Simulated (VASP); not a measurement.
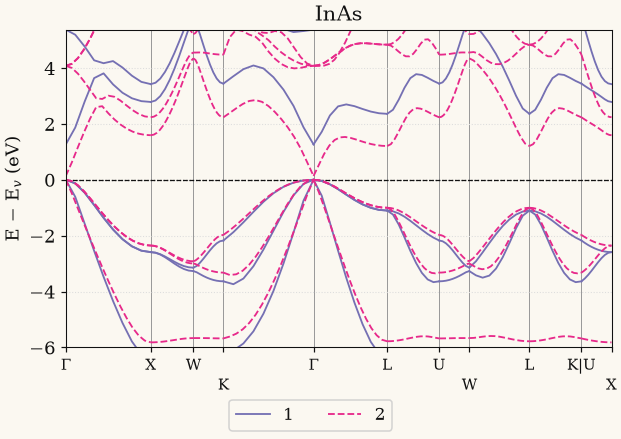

Band structures of zincblende InAs, space group F-43m, 2 atoms in the primitive cell (cubic a = 6.036 Å), by two methods on the same cell. Each is counted from its own valence-band top.

Q: Which curve is which? The methods: MS2, PBE0.

A: 1 is PBE0; 2 is MS2. PBE0 gives a gap of 1.27 eV along the path and MS2 gives a gap of 0.14 eV along the path.

Settings. PBE0: VASP PAW PBE potentials, release 64 (In_d, As), no spin polarisation, no spin-orbit coupling, 4×4×4 k mesh, 520 eV cutoff, Fermi-Dirac smearing of 0.05 eV (VASP). MS2: VASP PAW PBE potentials, release 64 (In_d, As), no spin polarisation, no spin-orbit coupling, 8×8×8 k mesh, 520 eV cutoff, Fermi-Dirac smearing of 0.05 eV (VASP).

The PAW data sets were made with another functional. Spin-orbit coupling is left out, which matters for In and As. PBE0: the k mesh is coarse, so the values aren't converged, least of all with exact exchange. LDA, GGA and most meta-GGA functionals understate gaps.

Wall-clock times with 2 atoms in the input: MS2 band structure, 2.9 min; PBE0 band structure, 30 min. They ran on one MPI rank of Intel Xeon Platinum 8488C (Sapphire Rapids). Launch command: `mpirun -np 1 vasp_std > vasp.out`. This isn't a like-for-like benchmark. The hosts were shared with other jobs.
